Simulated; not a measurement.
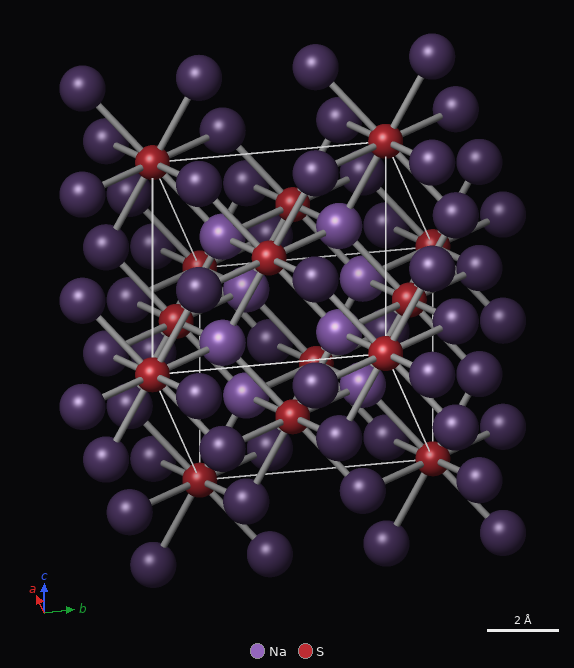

A ball-and-stick rendering, viewed from a general direction. The wireframe shows the conventional unit cell. The first bonded neighbours in the surrounding cells are also shown, in fainter colours.

Na$_{2}$S, space group Fm-3m (No. 225), a = 6.71 Å, b = 6.71 Å, c = 6.71 Å, α = 90.00°, β = 90.00°, γ = 90.00°.

The numbers come from DFT PBE, scalar-relativistic, plane waves, PAW, using a 420 eV plane-wave basis, k-points about 0.27 Å⁻¹ apart, Gaussian smearing of 0.02 eV, no spin polarisation.

**How large a gap does the method give, if there is one?**

A semiconductor at this level, with a gap of 2.25 eV on the k-mesh (the true edges may lie between mesh points, so the gap can be somewhat smaller).

**Would the cell expand or shrink if it could?**

The computed pressure is -1.5 GPa (stretched: it would shrink).

It derives from a structure as deposited in the Crystallography Open Database. The cell was then strained or its atoms displaced on purpose. It was run through an electronic-structure code as a DFT input.

Run time: the PBE single point behind this (3 atoms in its input) took 3 s of wall time on one thread (processor not recorded). Command: `dft run input.yaml --threads 1 --pin off --max-ram 1331MiB --backend cpu --events-out ev --progress --plain --runs-dir out`. The program was a development build.
